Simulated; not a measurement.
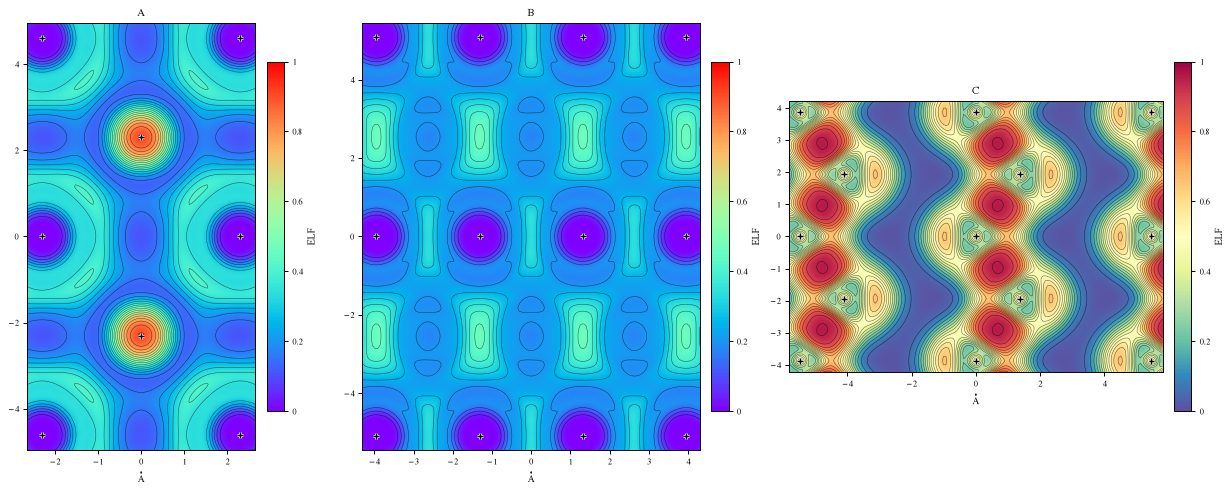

The ELF of 3 systems, each on a plane through atoms (crosses mark nuclei in the plane).

All numbers below come from DFT PBE, scalar-relativistic, plane waves, PAW.

System 1: Zn, the (010) plane of the conventional cell. Space group P6₃/mmc; a cell that goes back to a database of computed crystals (as listed there, or changed since), not necessarily the ambient phase.

```xyz
2
Lattice="2.6354 0.0000 0.0000 -1.3177 2.2823 0.0000 0.0000 0.0000 5.0918" Properties=species:S:1:pos:R:3 pbc="T T T"
Zn    0.0000    1.5216    1.2730
Zn    1.3177    0.7608    3.8189
```

System 2: MnSn₃, the (001) plane of the conventional cell. Space group Pm-3m; started from the Cu3Au (L1_2) prototype, which need not be the ambient phase; spin-polarised.

```
Sn Mn
1.0
     4.60277    0.00000    0.00000
     0.00000    4.60277    0.00000
     0.00000    0.00000    4.60277
Sn Mn
3 1
Direct
  0.00000 0.50000 0.50000
  0.50000 0.00000 0.50000
  0.50000 0.50000 0.00000
  0.00000 0.00000 0.00000
```

System 3: Si, the (110) plane of the conventional cell. Space group Fd-3m; a cell that goes back to a database of computed crystals (as listed there, or changed since), not necessarily the ambient phase.

```xyz
8
Lattice="5.4701 0.0000 0.0000 0.0000 5.4701 0.0000 0.0000 0.0000 5.4701" Properties=species:S:1:pos:R:3 pbc="T T T"
Si    1.3675    1.3675    1.3675
Si    4.1026    4.1026    1.3675
Si    4.1026    1.3675    4.1026
Si    1.3675    4.1026    4.1026
Si    0.0000    0.0000    0.0000
Si    2.7350    2.7350    0.0000
Si    2.7350    0.0000    2.7350
Si    0.0000    2.7350    2.7350
```

Which map belongs to which system?

Panel A is system 2, MnSn₃: the plane holds Sn and Mn. Mn–Sn (3.25 Å): the ELF is about 0.35 at the midpoint: no localised pair shows between them. Panel B is system 1, Zn: the plane holds Zn. Zn–Zn (2.64 Å): the ELF is about 0.35 at the midpoint. Panel C is system 3, Si: the plane holds Si. Si–Si (2.37 Å): the ELF peaks at about 0.95 between the atoms; a covalent bond.

Wall time of the runs: PBE cell relaxation (2 runs, 2 atoms), 2.1 to 4.2 s each on 4 threads; PBE single point (4 atoms), 25 s on one thread. They ran on various AMD EPYC, Arm Neoverse and Intel Xeon processors. Launch command of the longest: `dft run input.yaml --threads 1 --pin off --max-ram 2560MiB --backend cpu --events-out ev --progress --plain --runs-dir out`. Each time covers all that its run computed. The hosts were shared with other jobs. The program was a development build.
